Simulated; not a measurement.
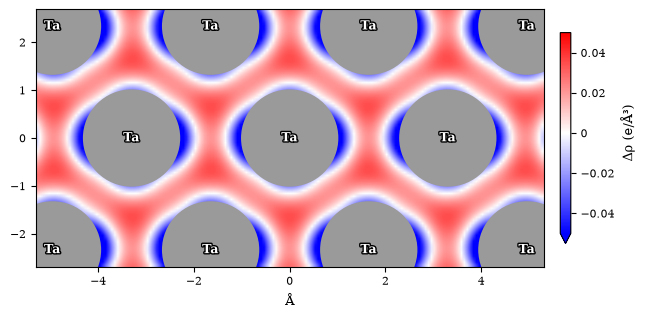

*Ta. Deformation density (self-consistent density less superposed neutral spherical atoms): a map on the (11̄0) plane of the conventional cell, with grey discs over the atomic cores. Cores are masked to 1.0 Å (Ta).*

Space group Im-3m; the calculation finds a residual pressure of about −4 GPa at this fixed cell.

Computed with an electronic-structure code, DFT PBEsol, scalar-relativistic, plane waves, PAW.

The plotted fields are those of the smooth pseudo-waves, so they aren't physical inside the PAW spheres.

What does the deformation density say about the bonding?

Answer. Ta–Ta (2.86 Å): Δρ is +0.02 e/Å³ at the midpoint.
- Over the whole cell, outside the masked cores, the largest gain, 0.04 e/Å³, lies 1.8 Å from a tantalum nucleus, and the largest loss lies at the edge of the masked core of Ta.
- In all about 0.25 e an atom is rearranged against the free atoms.

The run took 19 s on 1 thread of Arm Neoverse N1, with other jobs on the host, peak memory 0.33 GiB.
